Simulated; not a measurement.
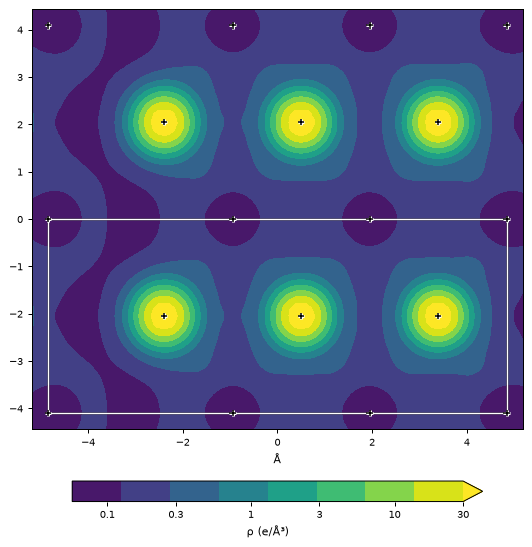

The valence charge density (pseudo) on a plane through atoms (crosses mark nuclei in the plane).

All numbers below come from DFT PBE, scalar-relativistic, plane waves, PAW.

Candidates:
A. AlNi, a = 2.89 Å, b = 2.89 Å, c = 9.68 Å, α = 90.00°, β = 90.00°, γ = 90.00°. Space group P4mm; not relaxed (largest force 1.1 eV/Å); computed pressure about −7 GPa in this cell; computed without spin polarisation.
B. SiO2, a = 4.24 Å, b = 4.24 Å, c = 2.69 Å, α = 90.00°, β = 90.00°, γ = 90.00°. Space group P4₂/mnm; a cell that goes back to a database of computed crystals (as listed there, or changed since), not necessarily the ambient phase.
C. ZnS, a = 5.41 Å, b = 5.41 Å, c = 5.41 Å, α = 90.00°, β = 90.00°, γ = 90.00°. Space group F-43m.

### Which system is this?

Candidate A: AlNi on the (110) plane of the conventional cell, which holds Al and Ni. Al–Ni (2.51 Å): the density is about 0.29 e/Å³ at the midpoint.

Cost: 3 timed runs behind this (PBE single point; inputs of 6 to 8 atoms) took 3.5 to 40 s of wall time each, on 1 to 2 threads of Arm Neoverse V2 or Intel Xeon 6975P-C (Granite Rapids). The hosts were shared, and the program was a development build.
